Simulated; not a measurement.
# GeSe: geometry relaxation (part 3 of 3)

Continued. System: GeSe (slab, 12 atoms in the cell). Method: DFT PBEsol, scalar-relativistic, plane waves, PAW, no spin polarisation; cutoff 420 eV, 9×8×1 k-mesh, Gaussian smearing of 0.05 eV. The structure derives from an entry of the Crystallography Open Database. It belongs to a series of runs on one base structure; here: (1 0 0) slab, atoms relaxed.

Geometry of the input (Å; fractional positions):
```
3.8544  0.0000  0.0000
0.0000  4.2673  0.0000
0.0000  0.0000  28.5120
Ge 0.7500  0.8931  0.2630
Se 0.2500  0.4938  0.2724
Se 0.7500  0.9938  0.3519
Ge 0.2500  0.3931  0.3613
Ge 0.7500  0.6069  0.4509
Se 0.2500  0.0062  0.4603
Se 0.7500  0.5062  0.5397
Ge 0.2500  0.1069  0.5491
Ge 0.7500  0.8931  0.6387
Se 0.2500  0.4938  0.6481
Se 0.7500  0.9938  0.7276
Ge 0.2500  0.3931  0.7370
```

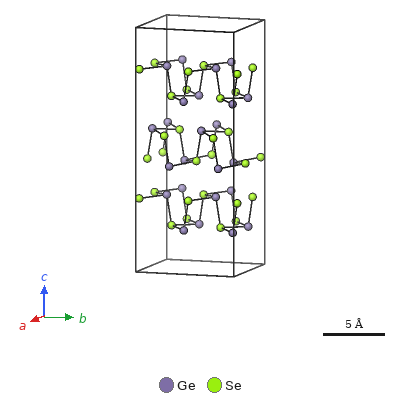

The geometry at step 4 of the log (ball-and-stick view of the 2 × 2 repeat of the cell, with the vacuum cut short, seen slightly off an axis).

## Output, continued
```
  k-point 2: bands = ["-44.6115", "-44.6114", "-44.6101", "-44.6101", "-44.5896", "-44.5896", "-44.5858", "-44.5858", "-44.5791", "-44.5790", "-44.5266", "-44.5265", "-44.5251", "-44.5249", "-44.4937", "-44.4934", "-44.4915", "-44.4913", "-44.4810", "-44.4805", "-44.4777", "-44.4776", "-44.4761", "-44.4760", "-44.4447", "-44.4445", "-44.4402", "-44.4401", "-44.4303", "-44.4302", "-21.4687", "-21.4687", "-21.4683", "-21.4682", "-21.4396", "-21.4395", "-21.4296", "-21.4295", "-21.4206", "-21.4199", "-21.4171", "-21.4170", "-21.4159", "-21.4145", "-21.3909", "-21.3865", "-21.3776", "-21.3754", "-21.3709", "-21.3707", "-21.3701", "-21.3700", "-21.3692", "-21.3668", "-21.3457", "-21.3456", "-21.3340", "-21.3339", "-21.3254", "-21.3252", "-11.2025", "-11.0512", "-10.8521", "-10.0047", "-9.8039", "-9.5977", "-5.6279", "-5.2648", "-4.7838", "-4.0954", "-3.7947", "-3.4144", "-1.7831", "-0.8963", "-0.0131", "0.0858", "0.1266", "0.1738", "0.3923", "0.6036", "0.6463", "1.1954", "1.4527", "1.6578", "1.7107", "1.8152", "2.2105", "2.2938", "2.6742", "2.7072", "4.2285", "4.8209", "5.2104", "5.2136", "5.4992", "5.5405", "5.8218", "5.8476", "6.1818", "6.3128", "6.3290", "6.8909", "6.9507", "7.3045", "7.5041", "7.7160", "7.9643", "8.0440"]
  k-point 24: bands = ["-44.6116", "-44.6116", "-44.6097", "-44.6097", "-44.5896", "-44.5896", "-44.5859", "-44.5859", "-44.5789", "-44.5789", "-44.5267", "-44.5267", "-44.5246", "-44.5246", "-44.4935", "-44.4935", "-44.4915", "-44.4915", "-44.4806", "-44.4806", "-44.4778", "-44.4777", "-44.4757", "-44.4756", "-44.4446", "-44.4445", "-44.4403", "-44.4402", "-44.4302", "-44.4301", "-21.4757", "-21.4756", "-21.4610", "-21.4610", "-21.4380", "-21.4379", "-21.4327", "-21.4327", "-21.4238", "-21.4238", "-21.4171", "-21.4170", "-21.4099", "-21.4099", "-21.3872", "-21.3872", "-21.3795", "-21.3795", "-21.3766", "-21.3765", "-21.3654", "-21.3653", "-21.3634", "-21.3633", "-21.3438", "-21.3437", "-21.3369", "-21.3368", "-21.3234", "-21.3233", "-9.8444", "-9.8444", "-9.6796", "-9.6796", "-9.6141", "-9.6140", "-4.9764", "-4.9764", "-4.7215", "-4.7215", "-4.6180", "-4.6180", "-2.2894", "-2.2893", "-2.0142", "-2.0142", "-1.8531", "-1.8530", "-1.0104", "-1.0104", "-0.8475", "-0.8475", "-0.4324", "-0.4324", "0.9465", "0.9465", "1.4182", "1.4183", "1.6110", "1.6110", "5.7705", "5.7705", "6.0176", "6.0176", "6.4577", "6.4577", "8.0744", "8.0745", "8.2964", "8.2964", "8.3594", "8.3595", "8.7568", "8.7568", "9.4689", "9.4689", "9.7810", "9.7810"]
--- Relaxed structure (6 steps of the walk, 6 accepted, 0 SCFs on fresh bases) ---
  F+E_penalty+E_count = -58068.67777133 eV   max|allowed force component| = 8.471e-3 eV/Å
  atoms:
    - { symbol: Ge, position: [0.7500000000000002, 0.9023084852600073, 0.2666712835754282] }
    - { symbol: Se, position: [0.25000000000000006, 0.4932325134857476, 0.26947132122675876] }
    - { symbol: Se, position: [0.7500000000000002, 0.9913408075785927, 0.353789636422892] }
    - { symbol: Ge, position: [0.25000000000000006, 0.3987229853814879, 0.3579631846150082] }
    - { symbol: Ge, position: [0.7500000000000002, 0.6008344560280584, 0.4511279655285453] }
    - { symbol: Se, position: [0.25000000000000006, 0.00042735376279918807, 0.4603831077200469] }
    - { symbol: Se, position: [0.7500000000000002, 0.5004315009685134, 0.5396192108446884] }
    - { symbol: Ge, position: [0.25000000000000006, 0.10083876371665809, 0.5488760958836272] }
    - { symbol: Ge, position: [0.7500000000000002, 0.8987245990734377, 0.6420365745079618] }
    - { symbol: Se, position: [0.25000000000000006, 0.4913416294566086, 0.6462074753506282] }
    - { symbol: Se, position: [0.7500000000000002, 0.9932313908255908, 0.7305276244529445] }
    - { symbol: Ge, position: [0.25000000000000006, 0.4023092656625, 0.7333265198714717] }
```

## Trajectory as extended XYZ (Å, eV, eV/Å), 6 frames, from step=1 to step=6
```
12
Lattice="3.8544 0.0000 0.0000 0.0000 4.2673 0.0000 0.0000 0.0000 28.5120" Properties=species:S:1:pos:R:3:forces:R:3 step=1 energy=-58068.63086
Ge    2.8908    3.8110    7.5000    0.0000   0.0615   0.3434
Se    0.9636    2.1072    7.7672    0.0000  -0.0411  -0.0859
Se    2.8908    4.2409   10.0334    0.0000  -0.0335  -0.1550
Ge    0.9636    1.6773   10.3005    0.0000   0.0239  -0.0769
Ge    2.8908    2.5900   12.8557    0.0000   0.0085  -0.0007
Se    0.9636    0.0264   13.1229    0.0000  -0.0194   0.0047
Se    2.8908    2.1601   15.3891    0.0000  -0.0194  -0.0048
Ge    0.9636    0.4563   15.6563    0.0000   0.0085   0.0008
Ge    2.8908    3.8110   18.2115    0.0000   0.0239   0.0771
Se    0.9636    2.1072   18.4786    0.0000  -0.0334   0.1548
Se    2.8908    4.2409   20.7449    0.0000  -0.0412   0.0857
Ge    0.9636    1.6773   21.0120    0.0000   0.0616  -0.3433
12
Lattice="3.8544 0.0000 0.0000 0.0000 4.2673 0.0000 0.0000 0.0000 28.5120" Properties=species:S:1:pos:R:3:forces:R:3 step=2 energy=-58068.66315
Ge    2.8908    3.8368    7.6402    0.0000   0.0671  -0.0251
Se    0.9636    2.1107    7.7743    0.0000  -0.0073   0.0272
Se    2.8908    4.2680   10.1187    0.0000  -0.1134   0.0224
Ge    0.9636    1.7141   10.3089    0.0000   0.0198  -0.1037
Ge    2.8908    2.5451   12.8552    0.0000   0.0147   0.0429
Se    0.9636   -0.0218   13.1247    0.0000   0.0192   0.0757
Se    2.8908    2.1118   15.3874    0.0000   0.0192  -0.0760
Ge    0.9636    0.4114   15.6569    0.0000   0.0147  -0.0429
Ge    2.8908    3.8478   18.2032    0.0000   0.0199   0.1033
Se    0.9636    2.1344   18.3933    0.0000  -0.1135  -0.0218
Se    2.8908    4.2444   20.7377    0.0000  -0.0073  -0.0267
Ge    0.9636    1.7031   20.8718    0.0000   0.0670   0.0247
12
Lattice="3.8544 0.0000 0.0000 0.0000 4.2673 0.0000 0.0000 0.0000 28.5120" Properties=species:S:1:pos:R:3:forces:R:3 step=3 energy=-58068.67371
Ge    2.8908    3.8337    7.6066    0.0000   0.0219  -0.0909
Se    0.9636    2.0977    7.6992    0.0000  -0.0343   0.0006
Se    2.8908    4.2213   10.0768    0.0000  -0.0192   0.1067
Ge    0.9636    1.6794   10.2239    0.0000   0.0526  -0.0143
Ge    2.8908    2.5952   12.8517    0.0000  -0.0267   0.0067
Se    0.9636    0.0256   13.1352    0.0000   0.0056  -0.0353
Se    2.8908    2.1593   15.3766    0.0000   0.0056   0.0359
Ge    0.9636    0.4615   15.6601    0.0000  -0.0267  -0.0069
Ge    2.8908    3.8131   18.2882    0.0000   0.0527   0.0141
Se    0.9636    2.0877   18.4354    0.0000  -0.0193  -0.1068
Se    2.8908    4.2313   20.8129    0.0000  -0.0342  -0.0004
Ge    0.9636    1.7000   20.9055    0.0000   0.0219   0.0907
12
Lattice="3.8544 0.0000 0.0000 0.0000 4.2673 0.0000 0.0000 0.0000 28.5120" Properties=species:S:1:pos:R:3:forces:R:3 step=4 energy=-58068.67653
Ge    2.8908    3.8473    7.5983    0.0000   0.0145  -0.0291
Se    0.9636    2.1086    7.6928    0.0000  -0.0292   0.0010
Se    2.8908    4.2302   10.0774    0.0000  -0.0135   0.0467
Ge    0.9636    1.6931   10.2172    0.0000   0.0301  -0.0139
Ge    2.8908    2.5704   12.8557    0.0000  -0.0172   0.0161
Se    0.9636    0.0034   13.1304    0.0000   0.0153  -0.0058
Se    2.8908    2.1370   15.3818    0.0000   0.0153   0.0050
Ge    0.9636    0.4367   15.6565    0.0000  -0.0171  -0.0157
Ge    2.8908    3.8267   18.2947    0.0000   0.0301   0.0144
Se    0.9636    2.0965   18.4346    0.0000  -0.0134  -0.0468
Se    2.8908    4.2423   20.8192    0.0000  -0.0292  -0.0013
Ge    0.9636    1.7136   20.9136    0.0000   0.0145   0.0294
12
Lattice="3.8544 0.0000 0.0000 0.0000 4.2673 0.0000 0.0000 0.0000 28.5120" Properties=species:S:1:pos:R:3:forces:R:3 step=5 energy=-58068.67777
Ge    2.8908    3.8504    7.6033    0.0000   0.0008  -0.0031
Se    0.9636    2.1048    7.6832    0.0000  -0.0064   0.0033
Se    2.8908    4.2304   10.0873    0.0000  -0.0018  -0.0017
Ge    0.9636    1.7015   10.2063    0.0000   0.0062  -0.0043
Ge    2.8908    2.5640   12.8626    0.0000  -0.0072   0.0081
Se    0.9636    0.0018   13.1265    0.0000   0.0085  -0.0011
Se    2.8908    2.1355   15.3856    0.0000   0.0084   0.0014
Ge    0.9636    0.4303   15.6496    0.0000  -0.0072  -0.0086
Ge    2.8908    3.8352   18.3058    0.0000   0.0062   0.0040
Se    0.9636    2.0967   18.4247    0.0000  -0.0018   0.0021
Se    2.8908    4.2384   20.8288    0.0000  -0.0063  -0.0031
Ge    0.9636    1.7168   20.9086    0.0000   0.0008   0.0030
12
Lattice="3.8544 0.0000 0.0000 0.0000 4.2673 0.0000 0.0000 0.0000 28.5120" Properties=species:S:1:pos:R:3:forces:R:3 step=6 energy=-58068.67777
Ge    2.8908    3.8504    7.6033    0.0000   0.0008  -0.0030
Se    0.9636    2.1048    7.6832    0.0000  -0.0064   0.0031
Se    2.8908    4.2304   10.0873    0.0000  -0.0018  -0.0019
Ge    0.9636    1.7015   10.2063    0.0000   0.0062  -0.0041
Ge    2.8908    2.5640   12.8626    0.0000  -0.0072   0.0083
Se    0.9636    0.0018   13.1265    0.0000   0.0084  -0.0012
Se    2.8908    2.1355   15.3856    0.0000   0.0084   0.0012
Ge    0.9636    0.4303   15.6496    0.0000  -0.0072  -0.0085
Ge    2.8908    3.8352   18.3058    0.0000   0.0062   0.0041
Se    0.9636    2.0967   18.4247    0.0000  -0.0018   0.0021
Se    2.8908    4.2384   20.8288    0.0000  -0.0064  -0.0031
Ge    0.9636    1.7168   20.9086    0.0000   0.0008   0.0030
```

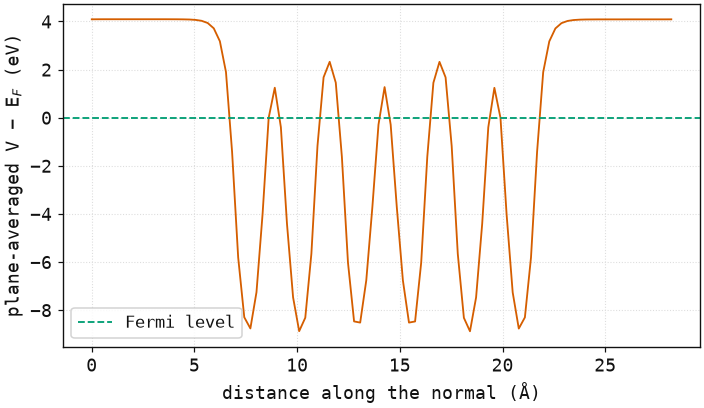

Plane average of the electrostatic potential energy of an electron across the cell, from the Fermi level. The vacuum level lies 4.08 eV above the Fermi level.

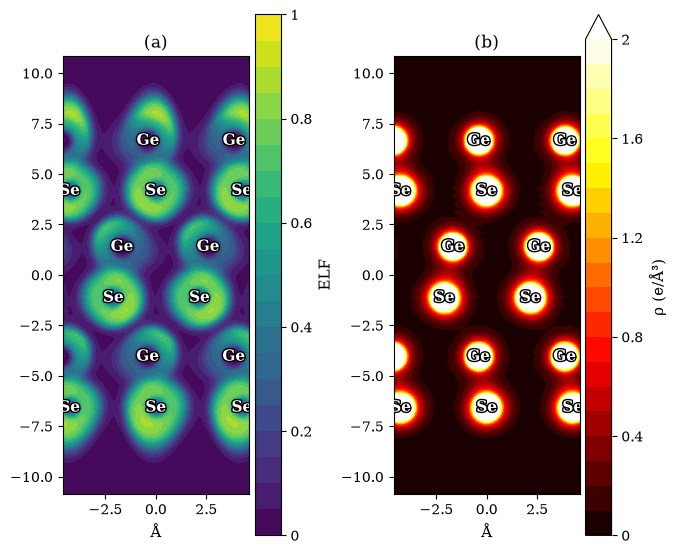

(a) ELF; (b) valence electron density on the (100) plane of the calculation cell, a cut from vacuum to vacuum. Ge–Se (2.51 Å): the density is about 0.47 e/Å³ at the midpoint; the ELF is about 0.70 at the midpoint. Ge–Se (2.56 Å): ρ at the midpoint is about 0.45 e/Å³; the ELF is about 0.70 at the midpoint. The density dies away to nearly zero in the vacuum. The fields are those of the smooth PAW valence density.

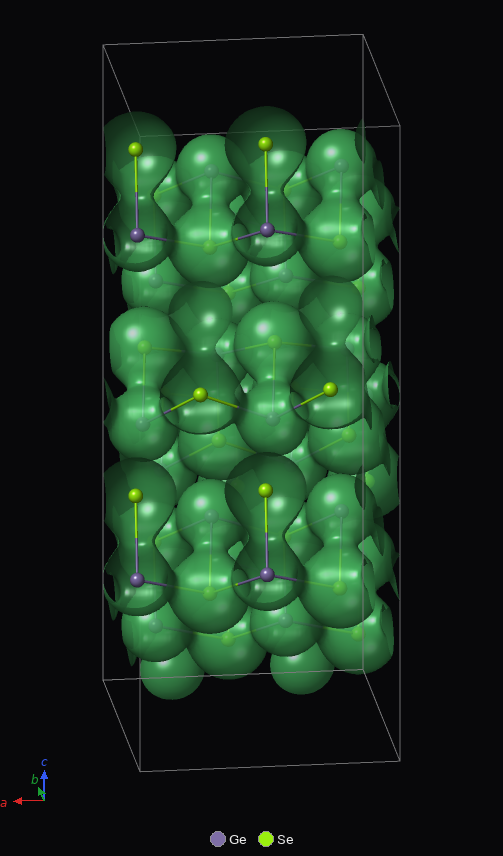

Isosurface of the valence electron density at 0.3 e/Å³ (green), seen at an oblique angle. Sticks mark near contacts. At this value the density is joined into sheets; it holds about 85 % of the electrons treated as valence (semicore included). On the grid the lowest density along these lines, outside the cores, is 0.44 e/Å³ (Ge–Se, 2.51 Å), 0.43 e/Å³ (Ge–Se, 2.56 Å) and 0.4 e/Å³ (Ge–Se, 2.60 Å).

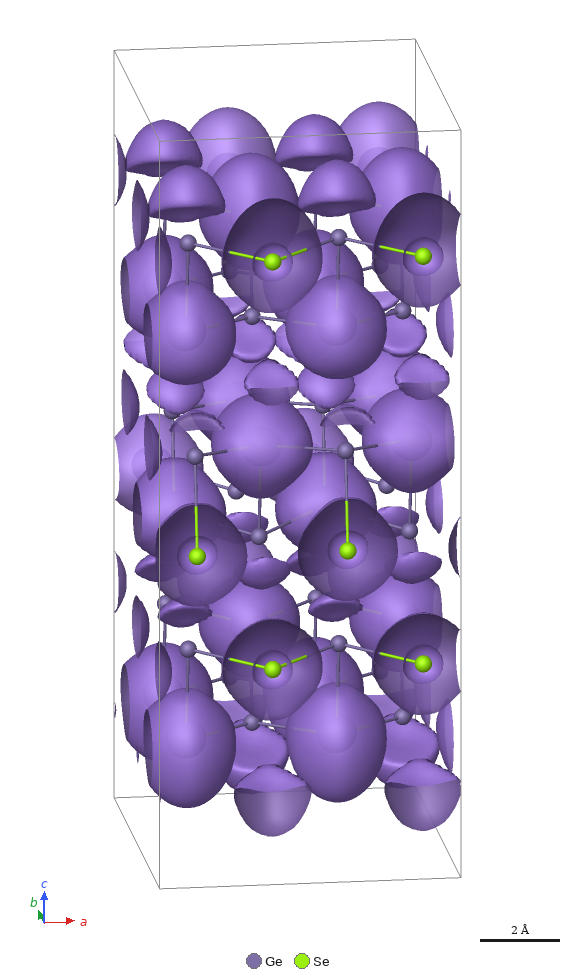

Isosurface of the ELF at 0.6 (purple), seen at an oblique angle. Only the valence region is drawn (cores and ρ < 0.01 e/Å³ removed). Sticks mark near contacts. Counts are for one cell; the picture repeats the cell along the surface.  Values along the shortest contacts: Ge–Se (2.51 Å): the ELF is about 0.70 at the midpoint. Ge–Se (2.56 Å): the ELF is about 0.70 at the midpoint.

Cost: the PBEsol relaxation behind this (12 atoms in its input) took 7.9 min of wall time on one thread of Intel Xeon 6975P-C (Granite Rapids), with a peak memory of 1.3 GiB. Command: `dft run input.yaml --threads 1 --pin off --max-ram 2560MiB --backend cpu --events-out ev --progress --plain --runs-dir out`. The host was shared, and the program was a development build.
